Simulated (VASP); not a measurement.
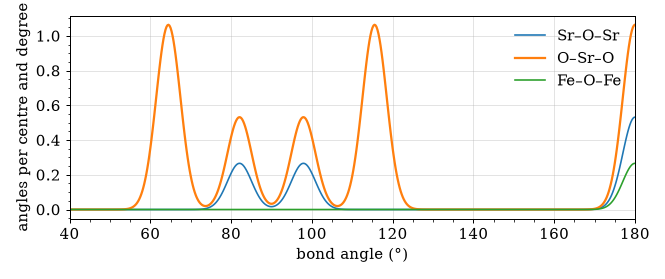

Bond-angle distributions computed from the structure of SrFeO2; each angle is a Gaussian of σ = 3.0°. Bonds counted: O–Sr up to 3.18 Å, Fe–O up to 2.42 Å. Structure used: an entry of the Crystallography Open Database, as set up for an electronic-structure calculation.

Give the groups of angles for each curve.

Answer. Sr–O–Sr: 82° (2 per centre); 98° (2 per centre); 180° (2 per centre)
O–Sr–O: 64° (8 per centre); 82° (4 per centre); 98° (4 per centre); 116° (8 per centre); 180° (4 per centre)
Fe–O–Fe: 180° (1 per centre)

The structure has space group P4/mmm (No. 123); other forms of this composition would give other results.

Run time: the PBE single point behind this (4 atoms in its input) took 2.6 min (wall time) on one MPI rank of Intel Xeon Platinum 8488C (Sapphire Rapids). The host was shared, so the time is rough.
